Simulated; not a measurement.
Single-point calculation of Ti$_{6}$O (part 1 of 2)

Ti$_{6}$O (slab, 21 atoms in the cell), computed with DFT PBE, scalar-relativistic, plane waves, PAW, no spin polarisation.

The structure derives from an entry of the Crystallography Open Database. It belongs to a series of runs on one base structure; here: vacuum: 5. Figures and captions count atoms from 1; the log counts them from 0 in places.

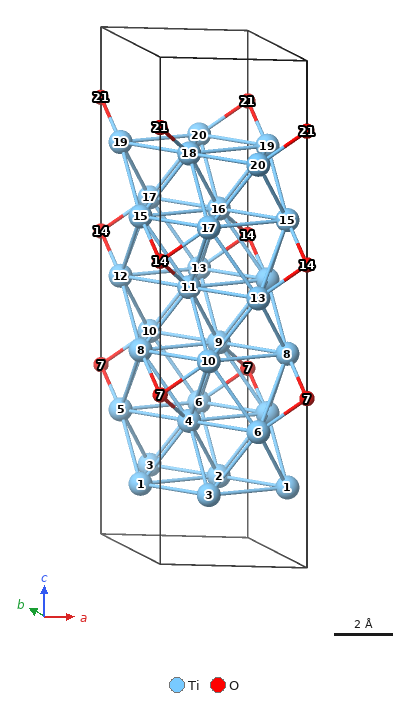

*The structure as given in the input (ball-and-stick view of the cell of the calculation, seen slightly off an axis; atoms are numbered from 1 in the order of the input).*

Near neighbours in the crystal (not all of them lie inside the picture): Ti has 9 Ti at 2.84 to 2.96 Å; Ti has 1 O at 2.10 Å and 12 Ti at 2.84 to 3.02 Å; O has 6 Ti at 2.10 Å; Ti has 1 O at 2.10 Å and 9 Ti at 2.84 to 2.96 Å; O has 3 Ti at 2.10 Å.

**Input**
```yaml
crystal:
  lattice:
    - [5.114891963, 0.0, 0.0]
    - [-2.5574459815, 4.4296263776, 0.0]
    - [0.0, 0.0, 18.0115709134]
  atoms:
    - { symbol: Ti, position: [0.0, 0.3311395183, 0.1387996645] }
    - { symbol: Ti, position: [0.6688604817, 0.6688604817, 0.1387996645] }
    - { symbol: Ti, position: [0.3311395183, 0.0, 0.1387996645] }
    - { symbol: Ti, position: [0.3311395183, 0.3311395183, 0.2652240192] }
    - { symbol: Ti, position: [0.0, 0.6688604817, 0.2652240192] }
    - { symbol: Ti, position: [0.6688604817, 0.0, 0.2652240192] }
    - { symbol: O, position: [0.0, 0.0, 0.3338495406] }
    - { symbol: Ti, position: [0.0, 0.3311395183, 0.402475062] }
    - { symbol: Ti, position: [0.6688604817, 0.6688604817, 0.402475062] }
    - { symbol: Ti, position: [0.3311395183, 0.0, 0.402475062] }
    - { symbol: Ti, position: [0.3311395183, 0.3311395183, 0.5288994166] }
    - { symbol: Ti, position: [0.0, 0.6688604817, 0.5288994166] }
    - { symbol: Ti, position: [0.6688604817, 0.0, 0.5288994166] }
    - { symbol: O, position: [0.0, 0.0, 0.597524938] }
    - { symbol: Ti, position: [0.0, 0.3311395183, 0.6661504594] }
    - { symbol: Ti, position: [0.6688604817, 0.6688604817, 0.6661504594] }
    - { symbol: Ti, position: [0.3311395183, 0.0, 0.6661504594] }
    - { symbol: Ti, position: [0.3311395183, 0.3311395183, 0.7925748141] }
    - { symbol: Ti, position: [0.0, 0.6688604817, 0.7925748141] }
    - { symbol: Ti, position: [0.6688604817, 0.0, 0.7925748141] }
    - { symbol: O, position: [0.0, 0.0, 0.8612003355] }
basis:
  ecutwfc: 420
kpoints:
  mp_grid: { grid: [9, 9, 1] }
hamiltonian:
  xc: pbe
scf:
  occupations: { method: gaussian, width: 0.1 }
output:
  forces: true
  stress: true
  eigenvalues: true
efield:
  axis: 3
  dipole_correction: true
  ramp_width: 0.04
```

Launch command:
```bash
dft run input.yaml --threads 4 --pin off --max-ram 10240MiB --backend cpu --events-out ev --progress --plain --runs-dir out
```

**The program's output**
```
Engine: dft, x86_64-unknown-linux-gnu
Pseudopotentials: kind: paw
Pseudopotential: Ti, paw, valence charge 12, recommended cutoff 420 eV (normal), Ti.paw
Pseudopotential: O, paw, valence charge 6, recommended cutoff 420 eV (normal), O.paw
Functional definition: PBE
  parameter kappa = 0.804
  parameter beta = 0.06672455060314922
  exchange = pbe_x(kappa = kappa, mu = beta*pi^2/3)
  correlation = pbe_c(beta = beta)
Crystal: 21 atoms, lattice volume = 408.089 Å³
Basis set: ecut = 420 eV, 8023 PW (Γ), exchange–correlation on 72×72×250 points (8 copies of the dense FFT grid, shifted against one another)
Bands: 141, of which v1, the nominal top of the filled ones, is band 117 counted from 1 (116 counted from 0)
Symmetry: 6 space group operations
Space group: P31m (ITA 157), of the structure as read, at distance tolerance 7.4e-5 Å
k-points: 12 of 81 (time reversal used)
Non-local potential: Ti, projectors of the file, l = 0: 3, l = 1: 2, l = 2: 3, l = 3: 1
Non-local potential: O, projectors of the file, l = 0: 2, l = 1: 2, l = 2: 1
PAW form: soft (Blöchl's): semilocal exchange-correlation on the pseudo side does not see the compensation charge
PAW one-centre angular grid: Ti, 590 points (default); XC on 64 Gauss nodes
PAW one-centre angular grid: O, 110 points (default); XC on 64 Gauss nodes
Initial density: superposition of atomic densities (neutral atoms: chi_scale 0, normalization atom), corrected by the library's trained network
Initial wavefunctions: pseudopotential atomic-orbital guess
Functional: x = pbe(κ = 0.804, μ = 0.2195149727645171), c = pbe(β = 0.06672455060314922)
SCF iter   1: F=—  HF=-46784.369528 eV  |F-HF|=—  |Δ(HF+E_count)|=         —  Δρ=3.17e-1  dr2=8.72e3  ethr=1.77e-3  p=-1.388 e·Å  D=-6.16e-1 V/Å  ΔV_dip=11.09 eV  dr2_dipole=1.77e4  V_vac-E_F(+/−)=10.25/-1.35 eV  ⟨swp⟩=10.9  Hψ=9326  notcnv=0
efield: sawtooth ramp at fractional position 0.9800 (placed from the atoms, in the widest stretch of the axis that holds none; the zero of the levels goes with the place), width 0.0400; the density the first Hamiltonian is built on has a dipole p = -1.388 e·Å; the dipole correction subtracts the counter field D = -6.16e-1 V/Å, which shifts the + side's vacuum level by +11.09 eV against the − side's; the planar-averaged density in the ramp window peaks in size at 7.0e-2 e/Å³
preconditioner: auto → LDOS  [metal: Δε(μ)=0.026 eV  Ē_g=3.984 eV  σ=0.100 eV  W_gap=0.14  n_scr=98 (ndim 8)  ℏωp=17.0 eV  f_vac=0.151  D(μ)=24.08/eV (n_scr^D=252)  β→1.0]
SCF iter   2: F=—  HF=-47094.002261 eV  |F-HF|=—  |Δ(HF+E_count)|=    3.10e2  Δρ=6.55e-1  dr2=1.79e4  ethr=1.77e-3  p=-0.332 e·Å  D=-1.47e-1 V/Å  ΔV_dip=2.65 eV  dr2_dipole=2.04e4  V_vac-E_F(+/−)=8.30/5.74 eV  ⟨swp⟩=29.9  Hψ=30205  notcnv=1  defer=147
SCF iter   3: F=—  HF=-47036.372225 eV  |F-HF|=—  |Δ(HF+E_count)|=    5.76e1  Δρ=5.87e-1  dr2=1.62e4  ethr=1.77e-3  p=0.456 e·Å  D=2.02e-1 V/Å  ΔV_dip=-3.64 eV  dr2_dipole=1.97e4  V_vac-E_F(+/−)=8.04/11.67 eV  ⟨swp⟩=9.3  Hψ=4675  notcnv=0  defer=207
SCF iter   4: F=—  HF=-46759.552089 eV  |F-HF|=—  |Δ(HF+E_count)|=    2.77e2  Δρ=2.11e-1  dr2=2.61e3  ethr=1.77e-3  p=-0.001 e·Å  D=-5.76e-4 V/Å  ΔV_dip=0.01 eV  dr2_dipole=3.14e3  V_vac-E_F(+/−)=8.07/7.72 eV  ⟨swp⟩=22.7  Hψ=15530  notcnv=0  defer=220
SCF iter   5: F=—  HF=-46789.707966 eV  |F-HF|=—  |Δ(HF+E_count)|=    3.02e1  Δρ=2.22e-1  dr2=3.09e3  ethr=1.77e-3  p=0.494 e·Å  D=2.19e-1 V/Å  ΔV_dip=-3.95 eV  dr2_dipole=2.61e2  V_vac-E_F(+/−)=7.03/10.45 eV  ⟨swp⟩=18.8  Hψ=12935  notcnv=0  defer=160
SCF iter   6: F=—  HF=-46841.746476 eV  |F-HF|=—  |Δ(HF+E_count)|=    5.20e1  Δρ=2.67e-1  dr2=3.99e3  ethr=1.77e-3  p=1.233 e·Å  D=5.47e-1 V/Å  ΔV_dip=-9.85 eV  dr2_dipole=9.34e2  V_vac-E_F(+/−)=4.61/13.85 eV  ⟨swp⟩=16.0  Hψ=8536  notcnv=0  defer=154
SCF iter   7: F=—  HF=-46766.397274 eV  |F-HF|=—  |Δ(HF+E_count)|=    7.53e1  Δρ=2.34e-1  dr2=2.56e3  ethr=1.77e-3  p=0.438 e·Å  D=1.94e-1 V/Å  ΔV_dip=-3.50 eV  dr2_dipole=2.66e1  V_vac-E_F(+/−)=4.57/7.46 eV  ⟨swp⟩=16.0  Hψ=10417  notcnv=0  defer=163
SCF iter   8: F=—  HF=-46807.755338 eV  |F-HF|=—  |Δ(HF+E_count)|=    4.14e1  Δρ=2.15e-1  dr2=2.03e3  ethr=1.77e-3  p=1.429 e·Å  D=6.33e-1 V/Å  ΔV_dip=-11.41 eV  dr2_dipole=1.07e3  V_vac-E_F(+/−)=1.20/11.94 eV  ⟨swp⟩=15.2  Hψ=9313  notcnv=0  defer=135
SCF iter   9: F=—  HF=-46772.096332 eV  |F-HF|=—  |Δ(HF+E_count)|=    3.57e1  Δρ=1.63e-1  dr2=1.12e3  ethr=1.77e-3  p=1.047 e·Å  D=4.64e-1 V/Å  ΔV_dip=-8.36 eV  dr2_dipole=7.10e2  V_vac-E_F(+/−)=1.86/9.61 eV  ⟨swp⟩=9.8  Hψ=4857  notcnv=0  defer=159
SCF iter  10: F=—  HF=-46733.706791 eV  |F-HF|=—  |Δ(HF+E_count)|=    3.84e1  Δρ=1.56e-1  dr2=9.26e2  ethr=1.77e-3  p=0.165 e·Å  D=7.31e-2 V/Å  ΔV_dip=-1.32 eV  dr2_dipole=6.95e1  V_vac-E_F(+/−)=4.70/5.47 eV  ⟨swp⟩=12.7  Hψ=6753  notcnv=1  defer=153
SCF iter  11: F=—  HF=-46761.479011 eV  |F-HF|=—  |Δ(HF+E_count)|=    2.78e1  Δρ=2.45e-1  dr2=5.94e3  ethr=1.77e-3  p=-1.180 e·Å  D=-5.23e-1 V/Å  ΔV_dip=9.42 eV  dr2_dipole=9.74e3  V_vac-E_F(+/−)=7.89/-1.94 eV  ⟨swp⟩=19.8  Hψ=16025  notcnv=0  defer=144  recentre
SCF iter  12: F=—  HF=-46721.790471 eV  |F-HF|=—  |Δ(HF+E_count)|=    3.97e1  Δρ=1.19e-1  dr2=5.90e2  ethr=1.77e-3  p=-0.025 e·Å  D=-1.10e-2 V/Å  ΔV_dip=0.20 eV  dr2_dipole=1.94e2  V_vac-E_F(+/−)=5.70/5.02 eV  ⟨swp⟩=15.8  Hψ=10351  notcnv=0  defer=161
SCF iter  13: F=—  HF=-46709.040849 eV  |F-HF|=—  |Δ(HF+E_count)|=    1.27e1  Δρ=8.51e-2  dr2=2.95e2  ethr=1.77e-3  p=-0.371 e·Å  D=-1.64e-1 V/Å  ΔV_dip=2.96 eV  dr2_dipole=2.61e2  V_vac-E_F(+/−)=6.93/3.48 eV  ⟨swp⟩=11.6  Hψ=5789  notcnv=0  defer=140
SCF iter  14: F=—  HF=-46701.493902 eV  |F-HF|=—  |Δ(HF+E_count)|=    7.55e0  Δρ=3.88e-2  dr2=2.71e1  ethr=1.77e-3  p=-0.505 e·Å  D=-2.24e-1 V/Å  ΔV_dip=4.03 eV  dr2_dipole=3.82e0  V_vac-E_F(+/−)=6.20/1.66 eV  ⟨swp⟩=8.3  Hψ=4695  notcnv=0  defer=90
SCF iter  15: F=—  HF=-46701.273856 eV  |F-HF|=—  |Δ(HF+E_count)|=   2.20e-1  Δρ=4.94e-2  dr2=6.40e1  ethr=1.77e-3  p=-0.432 e·Å  D=-1.92e-1 V/Å  ΔV_dip=3.45 eV  dr2_dipole=5.50e1  V_vac-E_F(+/−)=6.26/2.42 eV  ⟨swp⟩=7.8  Hψ=4531  notcnv=0  defer=113  recentre
SCF iter  16: F=—  HF=-46700.626721 eV  |F-HF|=—  |Δ(HF+E_count)|=   6.47e-1  Δρ=2.61e-2  dr2=1.24e1  ethr=1.77e-3  p=-0.349 e·Å  D=-1.55e-1 V/Å  ΔV_dip=2.79 eV  dr2_dipole=1.89e0  V_vac-E_F(+/−)=5.46/2.15 eV  ⟨swp⟩=7.6  Hψ=4199  notcnv=0  defer=72
SCF iter  17: F=—  HF=-46700.361007 eV  |F-HF|=—  |Δ(HF+E_count)|=   2.66e-1  Δρ=2.07e-2  dr2=1.80e1  ethr=1.77e-3  p=-0.265 e·Å  D=-1.17e-1 V/Å  ΔV_dip=2.11 eV  dr2_dipole=2.15e1  V_vac-E_F(+/−)=5.23/2.59 eV  ⟨swp⟩=4.1  Hψ=2201  notcnv=0  defer=76  recentre
SCF iter  18: F=—  HF=-46700.155577 eV  |F-HF|=—  |Δ(HF+E_count)|=   2.05e-1  Δρ=7.34e-3  dr2=3.91e0  ethr=1.77e-3  p=-0.311 e·Å  D=-1.38e-1 V/Å  ΔV_dip=2.48 eV  dr2_dipole=7.24e0  V_vac-E_F(+/−)=5.32/2.29 eV  ⟨swp⟩=5.2  Hψ=2447  notcnv=0  defer=79
SCF iter  19: F=—  HF=-46700.097642 eV  |F-HF|=—  |Δ(HF+E_count)|=   5.79e-2  Δρ=2.02e-3  dr2=2.45e-1  ethr=1.67e-3  p=-0.267 e·Å  D=-1.18e-1 V/Å  ΔV_dip=2.13 eV  dr2_dipole=4.32e-1  V_vac-E_F(+/−)=5.17/2.48 eV  ⟨swp⟩=2.6  Hψ=1969  notcnv=0  defer=70
SCF iter  20: F=—  HF=-46700.089842 eV  |F-HF|=—  |Δ(HF+E_count)|=   7.80e-3  Δρ=8.29e-4  dr2=1.40e-2  ethr=1.05e-4  p=-0.239 e·Å  D=-1.06e-1 V/Å  ΔV_dip=1.91 eV  dr2_dipole=7.02e-3  V_vac-E_F(+/−)=5.08/2.58 eV  ⟨swp⟩=2.5  Hψ=2180  notcnv=0  defer=69
SCF iter  21: F=—  HF=-46700.089903 eV  |F-HF|=—  |Δ(HF+E_count)|=   6.09e-5  Δρ=3.75e-4  dr2=1.98e-3  ethr=5.98e-6  p=-0.229 e·Å  D=-1.02e-1 V/Å  ΔV_dip=1.83 eV  dr2_dipole=1.06e-4  V_vac-E_F(+/−)=5.03/2.60 eV  ⟨swp⟩=2.2  Hψ=2231  notcnv=0  defer=68
SCF iter  22: F=—  HF=-46700.089955 eV  |F-HF|=—  |Δ(HF+E_count)|=   5.19e-5  Δρ=1.53e-4  dr2=1.51e-4  ethr=8.45e-7  p=-0.224 e·Å  D=-9.91e-2 V/Å  ΔV_dip=1.79 eV  dr2_dipole=2.91e-4  V_vac-E_F(+/−)=5.01/2.61 eV  ⟨swp⟩=2.4  Hψ=2269  notcnv=0  defer=68
SCF iter  23: F=—  HF=-46700.089974 eV  |F-HF|=—  |Δ(HF+E_count)|=   1.88e-5  Δρ=7.82e-5  dr2=8.30e-5  ethr=6.45e-8  p=-0.222 e·Å  D=-9.83e-2 V/Å  ΔV_dip=1.77 eV  dr2_dipole=1.50e-8  V_vac-E_F(+/−)=5.00/2.61 eV  ⟨swp⟩=3.2  Hψ=2821  notcnv=0  defer=67
SCF iter  24: F=—  HF=-46700.089710 eV  |F-HF|=—  |Δ(HF+E_count)|=   2.64e-4  Δρ=3.59e-5  dr2=2.68e-5  ethr=3.55e-8  p=-0.220 e·Å  D=-9.77e-2 V/Å  ΔV_dip=1.76 eV  dr2_dipole=2.10e-6  V_vac-E_F(+/−)=4.99/2.62 eV  ⟨swp⟩=2.0  Hψ=2302  notcnv=0  defer=67
SCF iter  25: F=—  HF=-46700.089714 eV  |F-HF|=—  |Δ(HF+E_count)|=   4.71e-6  Δρ=1.31e-5  dr2=1.59e-6  ethr=1.15e-8  p=-0.219 e·Å  D=-9.72e-2 V/Å  ΔV_dip=1.75 eV  dr2_dipole=2.29e-7  V_vac-E_F(+/−)=4.99/2.62 eV  ⟨swp⟩=2.2  Hψ=2227  notcnv=0  defer=67
SCF iter  26: F=—  HF=-46700.089715 eV  |F-HF|=—  |Δ(HF+E_count)|=   7.80e-7  Δρ=6.06e-6  dr2=3.62e-7  ethr=6.80e-10  p=-0.219 e·Å  D=-9.71e-2 V/Å  ΔV_dip=1.75 eV  dr2_dipole=2.51e-7  V_vac-E_F(+/−)=4.99/2.62 eV  ⟨swp⟩=3.2  Hψ=2288  notcnv=0  defer=67
SCF iter  27: F=-46700.089715 eV  HF=-46700.089715 eV  |F-HF|=1.09e-8  |Δ(HF+E_count)|=   1.78e-7  Δρ=2.12e-6  dr2=3.69e-8  ethr=4.27e-11  p=-0.219 e·Å  D=-9.70e-2 V/Å  ΔV_dip=1.75 eV  dr2_dipole=3.98e-9  V_vac-E_F(+/−)=4.99/2.62 eV  ⟨swp⟩=23.2  Hψ=10912  notcnv=0
WARN: efield: at this solve's end the planar-averaged density reaches 7.38e-2 e/Å³ inside the ramp window [0.9245, 0.0755] (bound 1e-5 e/Å³); the window's nearer edge stands 1.14 Å from this solve's nearest atom along the axis. Its work functions, free energy, forces, stress, dipole, levels and responses can be off, and this figure does not tell by how much. The cell may have no vacuum along `efield.axis`. A short vacuum, a low `basis.ecutwfc` or `basis.ecutrho_ratio` and negative occupations (`scf.occupations.method`) can put density there. See the manual's quickstart, § The vacuum guard
SCF 1 converged in 27 iterations: F = -46700.089715 eV  dr2 = 3.69e-8
  greatest PAW one-centre occupation: 0.999 electrons in one spin orbital (limit 2), on the Ti atom at site 2 (counted from 0), in its partial waves of l = 0
```

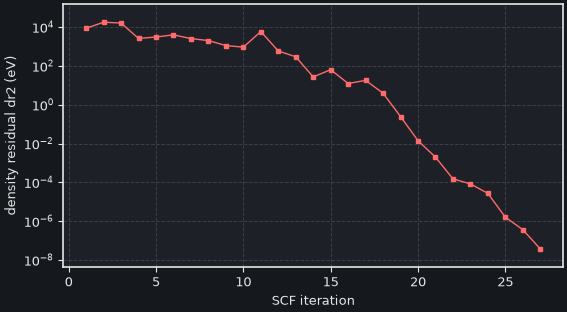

*Convergence of the self-consistent field: density residual dr2 against the SCF iteration.*

The residual falls unevenly and jumps up by a factor of two or more 3 times on the way down.

```
SCF converged after 27 iterations
Free energy (F): -46700.089715 eV
Harris-Foulkes:  -46700.089715 eV  (|F-HF|=1.09e-8)
Internal energy: -46699.973355 eV  (E = F + TS)
E sigma→0 (E₀):  -46700.031535 eV
Entropy (-TS):   -0.116361 eV (-5.541 meV/atom)
Fermi energy:    9.998569 eV
Dipole field:    D = -0.096968 V/Å  (p = -0.218687 e·Å, saw-weighted, corrected)
Work function:   Φ+ = 4.9877 eV (in doubt: plateau slope 1.6e0 eV/Å)   Φ− = 2.6184 eV (in doubt: plateau slope 6.8e0 eV/Å)
Levels:          The Fermi level and band energies are counted from a zero that moves with the ramp; work functions are not
Vacuum region:   at the solve's end the planar-averaged density reaches 7.38e-2 e/Å³ inside the ramp window [0.9245, 0.0755] (bound 1e-5 e/Å³)
--- Per-component energies (eV) ---
  E_band       = -3607.772113
  E_kinetic    = 5418.036338
  E_local      = -45318.290614  (includes V_loc(G=0)·N_el)
  E_nonlocal   = 287.611707
  E_hartree    = 20832.478234
  E_xc         = -1971.295528
  E_vxc        = -2471.493487  (∫ρ·V_xc dr)
  E_paw        = -19328.311370  (= ΣΔE_a)
  E_vpaw       = -3178.761317  (= ΣTr[D̂ρ^β])
  E_aug_tail   = 0.009175  (compensation charges beyond the density's cutoff)
  E_efield     = 0.010603  (sawtooth field / dipole correction)
  E_vefield    = -9.857465  (∫n·V_field dr)
  E_ewald      = -6620.221900
  E_smearing   = -0.116361  (= −TS)
  E_closure    = -0.000000  (closes the sum)
  Σ components = -46700.089715   (vs F -46700.089715, Δ=0.00e0)
```

Run time: the PBE single point behind this (21 atoms in its input) took 73 s on 4 threads of Intel Xeon Platinum 8488C (Sapphire Rapids), with a peak memory of 1.6 GiB. The host was shared, so the time is rough. The program was a development build.
